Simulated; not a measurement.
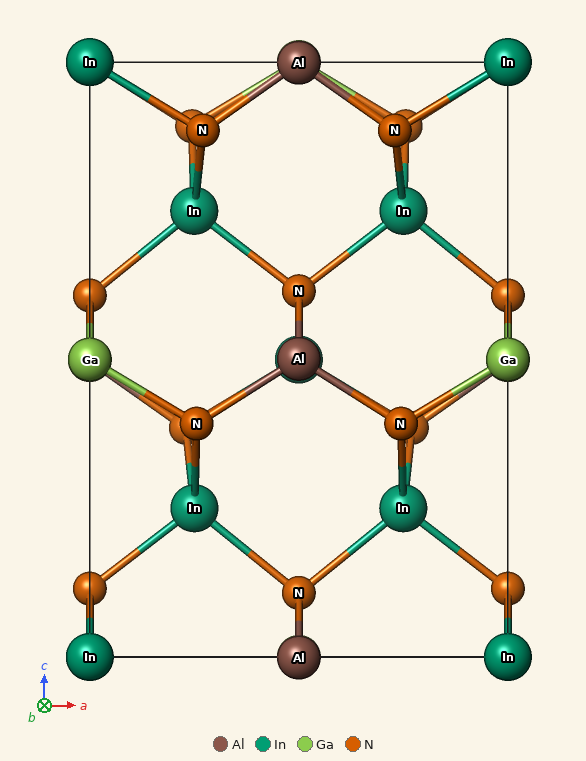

A ball-and-stick rendering, viewed along the b axis. The edges of the conventional unit cell are marked.

The box has a = 6.731 Å, b = 6.731 Å, c = 9.577 Å, α = 90.00°, β = 90.00°, γ = 90.00°.

Bond cut-offs: Al–N up to 2.42 Å, Ga–N up to 2.51 Å, In–N up to 2.70 Å (cut-off distances).

The composition is Al2In5GaN8.

> What kind of lattice is this?

Body-centred tetragonal.

> How many neighbours does In have, and of what kind?

Each In has four N in a distorted tetrahedral arrangement at about 2.1 Å.

> How do the bonded atoms link up through the crystal?

The bonds build a three-dimensional framework.

Source of the structure: a structure listed in the Materials Project, with elements exchanged, so it need not be a known form of the compound. A relaxation with DFT PBEsol, scalar-relativistic, plane waves, PAW gave the geometry drawn.

The PBEsol cell relaxation behind this (16 atoms in its input) needed 6.4 min (wall time) on 2 threads of virtual AMD Turin (Zen 5), with a peak memory of 1.1 GiB. The host was shared, and the program was a development build.
